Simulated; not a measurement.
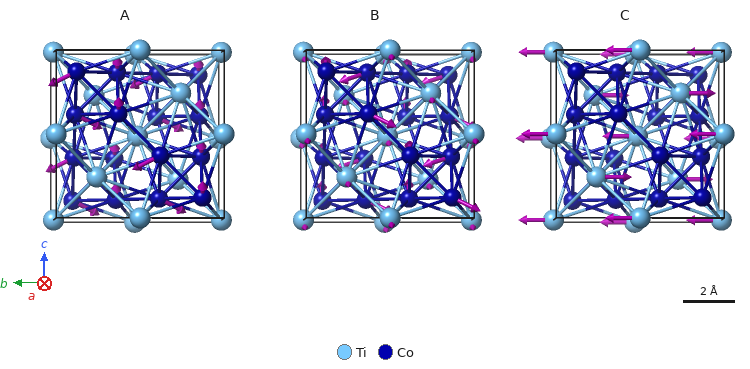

Modes of crystalline TiCo₂, space group Fd-3m (No. 227), at the zone centre (one member of each degenerate set). The purple arrows are the displacements of the atoms (eigenvector over the root of the mass), of arbitrary overall length and sign. A ball-and-stick model of the conventional cell (4 times the calculation's cell), seen from a free direction. Lengths and directions refer to the drawn axes.

All numbers below come from an electronic-structure code, DFT PBE, scalar-relativistic, plane waves, PAW.

The frequencies depend somewhat on the k-mesh and the smearing.

### Which are infrared-active and which Raman-active?

A is T₂u, silent by symmetry (neither infrared- nor Raman-active) (38 cm⁻¹). B is T₁u, infrared-active by symmetry (283 cm⁻¹). C is T₂g, Raman-active by symmetry (228 cm⁻¹). The crystal has a centre of inversion, so no mode is both. In a metal the free carriers screen the infrared response.

Time and hardware: a run of the PBE phonon calculation behind this took 15 min of wall time on 2 threads of Intel Xeon at 2.7 GHz, with a peak memory of 4.8 GiB. The host was shared, and the program was a development build.
